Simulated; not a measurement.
# Geometry relaxation, with input and output: Zn₂₄S₂₃ (charge +1) (part 3 of 3)

Continued. System: Zn₂₄S₂₃ (defect cell, 47 atoms in the cell, total charge +1). Method: DFT PBE, scalar-relativistic, plane waves, PAW, spin-polarised; cutoff 420 eV, 2×2×2 k-mesh, Gaussian smearing of 0.01 eV, collinear spins. The structure derives from a Materials Project entry. It belongs to a series of runs on one base structure; here: S vacancy (site b), charge +1, atoms relaxed at the host's cell, started again with a moment of 3 μB.

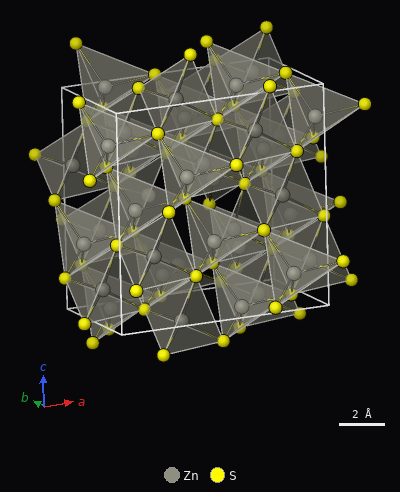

Figure 1. The geometry at step 2 of the log (polyhedral view of the cell of the calculation, seen slightly off an axis; polyhedra are completed across the faces of the cell).

### Output, continued
```
--- Relaxed structure (2 steps of the walk, 2 accepted, 0 SCFs on fresh bases) ---
  F+E_penalty+E_count = -100446.05305850 eV   max|allowed force component| = 2.431e-2 eV/Å
  atoms:
    - { symbol: Zn, position: [0.6792360053666667, 0.8459026720333332, 0.5125693387000001] }
    - { symbol: Zn, position: [0.3331892048, 0.4998558714666666, 0.16652253813333345] }
    - { symbol: Zn, position: [1.0005728851333333, 0.6680519632666666, 0.33156185546666667] }
    - { symbol: Zn, position: [0.49822852213333335, 0.16723955179999997, 0.33471862993333346] }
    - { symbol: Zn, position: [0.5013852966, 0.6648951888000001, 0.8339062184666667] }
    - { symbol: Zn, position: [0.16563593859999995, 0.3322650396666666, 0.5002256755999999] }
    - { symbol: Zn, position: [0.8349109922000001, 1.0005903945333332, 0.16556867636666672] }
    - { symbol: Zn, position: [0.16559837300000002, 0.8335590089333335, 0.9989692719333332] }
    - { symbol: Zn, position: [0.8339237278666669, 0.49890200970000004, 0.6682443255333333] }
    - { symbol: Zn, position: [0.6668923422666666, 0.33230260526666655, 0.9989317063333333] }
    - { symbol: Zn, position: [0.3322353430333333, 1.0015776588666667, 0.6672570611999998] }
    - { symbol: Zn, position: [1.0000388039000003, 0.16670547056666674, 0.8333721372333334] }
    - { symbol: Zn, position: [0.6765966110666668, 0.48360223189999996, 0.3299057861000001] }
    - { symbol: Zn, position: [0.33246315566666673, 0.16701759993333326, 0.9997380872666666] }
    - { symbol: Zn, position: [1.0003509332666667, 0.33307142060000006, 0.16579648900000016] }
    - { symbol: Zn, position: [0.4965724527666667, 0.8432632777333333, 0.15026889856666675] }
    - { symbol: Zn, position: [0.4987361116333334, 0.33095584573333325, 0.6670289418000002] }
    - { symbol: Zn, position: [0.16428917906666662, 1.0003622751333334, 0.3320694449666668] }
    - { symbol: Zn, position: [0.8336956084666669, 0.6654027782999999, 0.9976225123999999] }
    - { symbol: Zn, position: [0.16640475393333337, 0.4991298223333333, 0.8336842665999997] }
    - { symbol: Zn, position: [0.8338474663666667, 0.16724529563333335, 0.5002024426] }
    - { symbol: Zn, position: [0.6668691092666666, 1.0005141330333334, 0.8339119622999998] }
    - { symbol: Zn, position: [0.31693556523333327, 0.6632391194333334, 0.5099299443999998] }
    - { symbol: Zn, position: [1.0005786289666667, 0.8335357759333332, 0.6671807997] }
    - { symbol: S, position: [0.20896286686666665, 0.3756295335333333, 0.04229620020000002] }
    - { symbol: S, position: [0.8751294511333334, 0.5437285703666667, 0.20772770490000003] }
    - { symbol: S, position: [0.3743943715666668, 0.04179611779999998, 0.2103952370333334] }
    - { symbol: S, position: [0.37706190370000003, 0.5410610382333333, 0.7084627844666667] }
    - { symbol: S, position: [0.04111509443333333, 0.2088590459666666, 0.37458376593333337] }
    - { symbol: S, position: [0.7099397568000002, 0.8736918761333332, 0.04285455793333348] }
    - { symbol: S, position: [0.04219237929999997, 0.7079170992666665, 0.8744484277666666] }
    - { symbol: S, position: [0.7070252094666669, 0.37618789126666674, 0.5432730901333334] }
    - { symbol: S, position: [0.5412504326, 0.2077817610999999, 0.8755257126333332] }
    - { symbol: S, position: [0.2095212246, 0.8766064234666666, 0.5403585428] }
    - { symbol: S, position: [0.8747565882000001, 0.04142325486666676, 0.7080899215333333] }
    - { symbol: S, position: [0.5409671404000002, 0.3752528416333334, 0.20811525750000004] }
    - { symbol: S, position: [0.20829623303333347, 0.04169108956666667, 0.8754342785333331] }
    - { symbol: S, position: [0.8750244229, 0.2087676118666666, 0.041629566366666704] }
    - { symbol: S, position: [0.3747819241666666, 0.7076338070666667, 0.041919508300000075] }
    - { symbol: S, position: [0.37417758653333333, 0.20846445609999997, 0.5418231220999998] }
    - { symbol: S, position: [0.04179778943333334, 0.8751564554333333, 0.20751091986666664] }
    - { symbol: S, position: [0.7084897887666669, 0.5408442532, 0.8751311227666666] }
    - { symbol: S, position: [0.04210094520000002, 0.37496289969999996, 0.7083577562333332] }
    - { symbol: S, position: [0.7076121501666668, 0.042788680099999976, 0.37308531716666676] }
    - { symbol: S, position: [0.5397519838333333, 0.8742788168333333, 0.7094553467666667] }
    - { symbol: S, position: [0.2085861749666667, 0.5414485908333333, 0.3743004737333333] }
    - { symbol: S, position: [0.8761220134333333, 0.7064186505, 0.5409454834999998] }
--- Löwdin populations: 47 sites ---
  site symbol       q [e]    m [muB]
     0     Zn     10.8108     0.0585
     1     Zn     10.7147    -0.0002
     2     Zn     10.7184    -0.0003
     3     Zn     10.7184    -0.0003
     4     Zn     10.7184    -0.0003
     5     Zn     10.7214    -0.0001
     6     Zn     10.7180    -0.0005
     7     Zn     10.7214    -0.0001
     8     Zn     10.7180    -0.0005
     9     Zn     10.7214    -0.0001
    10     Zn     10.7180    -0.0005
    11     Zn     10.7218    -0.0001
    12     Zn     10.8299     0.0739
    13     Zn     10.7253     0.0001
    14     Zn     10.7253     0.0001
    15     Zn     10.8299     0.0739
    16     Zn     10.7185    -0.0005
    17     Zn     10.7185    -0.0005
    18     Zn     10.7185    -0.0005
    19     Zn     10.7253     0.0001
    20     Zn     10.7289     0.0005
    21     Zn     10.7289     0.0005
    22     Zn     10.8299     0.0739
    23     Zn     10.7289     0.0005
    24      S      7.0661     0.0040
    25      S      7.0631     0.0131
    26      S      7.0631     0.0131
    27      S      7.0631     0.0131
    28      S      7.0692     0.0019
    29      S      7.0630     0.0130
    30      S      7.0692     0.0019
    31      S      7.0630     0.0130
    32      S      7.0692     0.0019
    33      S      7.0630     0.0130
    34      S      7.0708     0.0045
    35      S      7.0632     0.0127
    36      S      7.0702     0.0004
    37      S      7.0702     0.0004
    38      S      7.0632     0.0127
    39      S      7.0690     0.0000
    40      S      7.0690     0.0000
    41      S      7.0690     0.0000
    42      S      7.0702     0.0004
    43      S      7.0628     0.0107
    44      S      7.0628     0.0107
    45      S      7.0632     0.0127
    46      S      7.0628     0.0107
  spilling = 0.011185 (of n_electrons = 425.000000)
```

### Trajectory as extended XYZ (Å, eV, eV/Å), 2 frames, from step=1 to step=2
```
47
Lattice="3.8441 -6.6581 -6.3046 -7.6881 0.0000 -6.3046 3.8441 6.6581 -6.3046" Properties=species:S:1:pos:R:3:forces:R:3 step=1 energy=-100446.05306
Zn   -1.9220   -1.1097  -12.8470    0.0000   0.0000  -0.0245
Zn   -1.9220   -1.1097   -6.3019    0.0000   0.0000  -0.0078
Zn   -0.0153   -4.4544  -12.6105   -0.0019  -0.0022   0.0023
Zn    1.9161   -1.0887   -6.3058   -0.0010   0.0027   0.0023
Zn    0.0211    2.2140  -12.6105    0.0028  -0.0005   0.0023
Zn    0.0051    2.2277   -6.2928    0.0007   0.0034   0.0011
Zn   -3.8468   -4.4566  -12.6160    0.0000  -0.0037  -0.0010
Zn   -1.9318    5.5487  -12.5975   -0.0033  -0.0011   0.0011
Zn    1.9388   -1.1031  -12.6160    0.0032   0.0019  -0.0010
Zn    3.8488    2.2108  -12.5975    0.0026  -0.0023   0.0011
Zn   -3.8581    2.2306  -12.6160   -0.0033   0.0018  -0.0010
Zn    5.7661   -1.1097  -12.6100    0.0000   0.0000   0.0021
Zn    0.1511   -2.3083   -9.3946   -0.0096   0.0078   0.0016
Zn    3.8370    4.4428   -9.4520    0.0002   0.0002  -0.0001
Zn    1.9221   -5.5566   -9.4520   -0.0003   0.0001  -0.0001
Zn   -3.9966   -2.3057   -9.3946    0.0116   0.0044   0.0016
Zn    1.9368    1.1205   -9.4363   -0.0016  -0.0014   0.0013
Zn   -5.7829    1.1171   -9.4363    0.0020  -0.0007   0.0013
Zn    1.9240    1.0914  -15.7409   -0.0004   0.0021   0.0013
Zn    0.0070    4.4428   -9.4520    0.0001  -0.0003  -0.0001
Zn    3.8424   -2.2214   -9.4651   -0.0003   0.0002  -0.0048
Zn   -1.9230    1.1122  -15.7698    0.0003   0.0001  -0.0048
Zn   -1.9205    1.2850   -9.3946   -0.0020  -0.0122   0.0016
Zn    0.0026   -2.2198  -15.7698   -0.0001  -0.0003  -0.0048
S    -1.9220   -1.1097   -3.9523    0.0000   0.0000   0.0068
S    -0.0177   -4.4436  -10.2550    0.0012  -0.0029  -0.0053
S     1.9266   -1.0919   -3.9504   -0.0031   0.0004  -0.0053
S     0.0131    2.2065  -10.2550    0.0019   0.0024  -0.0053
S    -0.0078    2.2203   -3.9376   -0.0010   0.0010  -0.0006
S    -3.8233   -4.4415  -10.2544   -0.0017  -0.0011  -0.0009
S    -1.9189    5.5413  -10.2423   -0.0004  -0.0013  -0.0006
S     1.9140   -1.0903  -10.2544    0.0018  -0.0009  -0.0009
S     3.8487    2.2256  -10.2423    0.0013   0.0003  -0.0006
S    -3.8569    2.2028  -10.2544   -0.0001   0.0020  -0.0009
S     5.7661   -1.1097  -10.2404    0.0000   0.0000  -0.0005
S    -0.0055   -2.2162   -7.0885    0.0019  -0.0014   0.0049
S     3.8454    4.4419   -7.0954    0.0011   0.0003   0.0011
S     1.9186   -5.5488   -7.0954   -0.0008   0.0009   0.0011
S    -3.8386   -2.2162   -7.0885   -0.0021  -0.0010   0.0049
S     1.9185    1.1162   -7.0894    0.0010  -0.0009  -0.0002
S    -5.7700    1.1033   -7.0894    0.0003   0.0013  -0.0002
S     1.9295    1.1095  -13.3940   -0.0012  -0.0004  -0.0002
S     0.0020    4.4360   -7.0954   -0.0003  -0.0011   0.0011
S     3.8253   -2.2273   -7.0832    0.0043   0.0027   0.0085
S    -1.9195    1.1299  -13.3878    0.0002  -0.0051   0.0085
S    -1.9221    1.1033   -7.0885    0.0002   0.0023   0.0049
S     0.0163   -2.2316  -13.3878   -0.0045   0.0024   0.0085
47
Lattice="3.8441 -6.6581 -6.3046 -7.6881 0.0000 -6.3046 3.8441 6.6581 -6.3046" Properties=species:S:1:pos:R:3:forces:R:3 step=2 energy=-100446.05306
Zn   -1.9220   -1.1097  -12.8470    0.0000   0.0000  -0.0243
Zn   -1.9220   -1.1097   -6.3019    0.0000   0.0000  -0.0078
Zn   -0.0153   -4.4544  -12.6105   -0.0019  -0.0022   0.0023
Zn    1.9161   -1.0887   -6.3058   -0.0010   0.0027   0.0023
Zn    0.0211    2.2140  -12.6105    0.0028  -0.0005   0.0023
Zn    0.0051    2.2277   -6.2928    0.0006   0.0034   0.0011
Zn   -3.8468   -4.4566  -12.6160    0.0000  -0.0037  -0.0009
Zn   -1.9318    5.5487  -12.5975   -0.0033  -0.0012   0.0011
Zn    1.9388   -1.1031  -12.6160    0.0032   0.0019  -0.0009
Zn    3.8488    2.2108  -12.5975    0.0027  -0.0023   0.0011
Zn   -3.8581    2.2306  -12.6160   -0.0032   0.0019  -0.0009
Zn    5.7661   -1.1097  -12.6100    0.0000   0.0000   0.0021
Zn    0.1511   -2.3083   -9.3946   -0.0097   0.0079   0.0016
Zn    3.8370    4.4428   -9.4520    0.0002   0.0002   0.0000
Zn    1.9221   -5.5566   -9.4520   -0.0003   0.0001   0.0000
Zn   -3.9966   -2.3057   -9.3946    0.0117   0.0045   0.0016
Zn    1.9368    1.1205   -9.4363   -0.0016  -0.0014   0.0013
Zn   -5.7829    1.1171   -9.4363    0.0020  -0.0007   0.0013
Zn    1.9240    1.0914  -15.7409   -0.0004   0.0021   0.0013
Zn    0.0070    4.4428   -9.4520    0.0001  -0.0003   0.0000
Zn    3.8424   -2.2214   -9.4651   -0.0003   0.0002  -0.0048
Zn   -1.9230    1.1122  -15.7698    0.0003   0.0001  -0.0048
Zn   -1.9205    1.2850   -9.3946   -0.0020  -0.0123   0.0016
Zn    0.0026   -2.2198  -15.7698   -0.0001  -0.0003  -0.0048
S    -1.9220   -1.1097   -3.9523    0.0000   0.0000   0.0068
S    -0.0177   -4.4436  -10.2550    0.0012  -0.0029  -0.0053
S     1.9266   -1.0919   -3.9504   -0.0031   0.0004  -0.0053
S     0.0131    2.2065  -10.2550    0.0019   0.0024  -0.0053
S    -0.0078    2.2203   -3.9376   -0.0009   0.0010  -0.0006
S    -3.8233   -4.4415  -10.2544   -0.0017  -0.0011  -0.0009
S    -1.9189    5.5413  -10.2423   -0.0004  -0.0013  -0.0006
S     1.9140   -1.0903  -10.2544    0.0018  -0.0009  -0.0009
S     3.8487    2.2256  -10.2423    0.0013   0.0003  -0.0006
S    -3.8569    2.2028  -10.2544   -0.0001   0.0020  -0.0009
S     5.7661   -1.1097  -10.2404    0.0000   0.0000  -0.0005
S    -0.0055   -2.2162   -7.0885    0.0019  -0.0014   0.0049
S     3.8454    4.4419   -7.0954    0.0011   0.0003   0.0010
S     1.9186   -5.5488   -7.0954   -0.0008   0.0009   0.0010
S    -3.8386   -2.2162   -7.0885   -0.0022  -0.0010   0.0049
S     1.9185    1.1162   -7.0894    0.0010  -0.0009  -0.0002
S    -5.7700    1.1033   -7.0894    0.0003   0.0013  -0.0002
S     1.9295    1.1095  -13.3940   -0.0012  -0.0004  -0.0002
S     0.0020    4.4360   -7.0954   -0.0003  -0.0011   0.0010
S     3.8253   -2.2273   -7.0832    0.0043   0.0027   0.0084
S    -1.9195    1.1299  -13.3878    0.0002  -0.0051   0.0084
S    -1.9221    1.1033   -7.0885    0.0002   0.0024   0.0049
S     0.0163   -2.2316  -13.3878   -0.0045   0.0024   0.0084
```

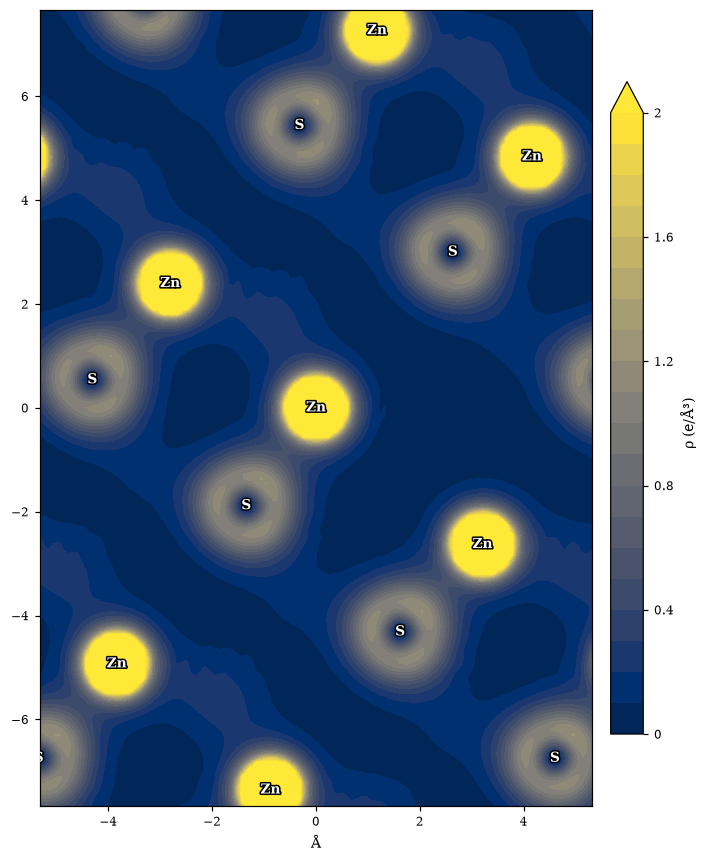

Figure 2. Valence pseudo-density on the (101̄) plane of the calculation cell. The section cuts through Zn and S sites. Zn–S (2.31 Å): ρ at the midpoint is about 0.54 e/Å³. Zn–S (2.36 Å): the density is about 0.5 e/Å³ at the midpoint. Away from the nuclei the density in this plane falls to 0.005 e/Å³ at its lowest. The plotted fields are those of the smooth pseudo-waves, so they aren't physical inside the PAW spheres.

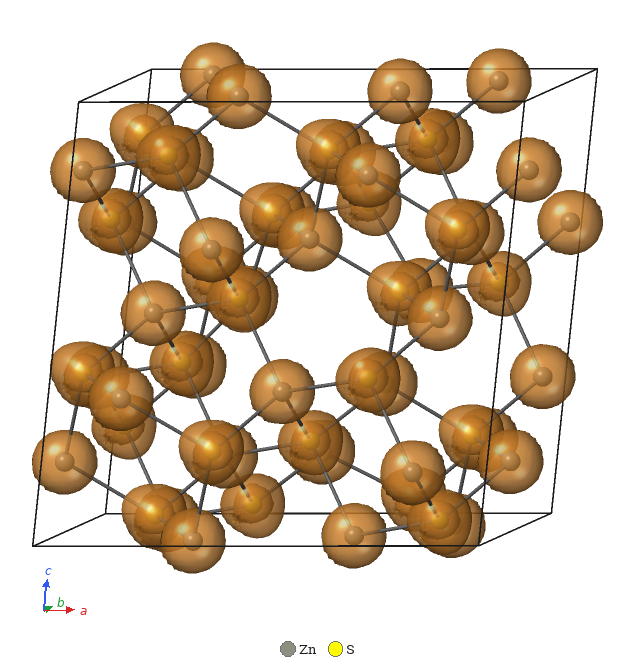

Figure 3. Isosurface of the valence charge density (pseudo) at 1 e/Å³ (orange), seen at an oblique angle. Sticks mark near contacts. The outline is the calculation cell. At this value the density breaks into separate islands; it holds about 55 % of the electrons treated as valence. It is pinched off along the Zn–S (2.30 Å) and Zn–S (2.35 Å) contacts. On the grid the lowest density along these lines, outside the cores, is 0.51 e/Å³ (Zn–S, 2.30 Å) and 0.47 e/Å³ (Zn–S, 2.35 Å).

### Summary

```csv
quantity,value
outcome,converged
electrons treated,425
free energy,−100446.0531 eV
Fermi energy,6.786 eV
gap on the k-point mesh,none (metallic)
net moment of the cell,0.75 μB
integrated absolute moment,0.80 μB
final volume,968.18 Å³
largest force (length of the vector) at the end,0.024 eV/Å
hardware,"4 threads of Oxide Virtual Turin-like (Zen 5), 32 GiB of memory available, shared host"
wall time,2.3 min (CPU time 8.4 min)
peak memory,5.1 GiB
```

### Notes

The cell is charged and computed with a neutralising background, so its energy and pressure depend on the cell and aren't those of a real crystal.
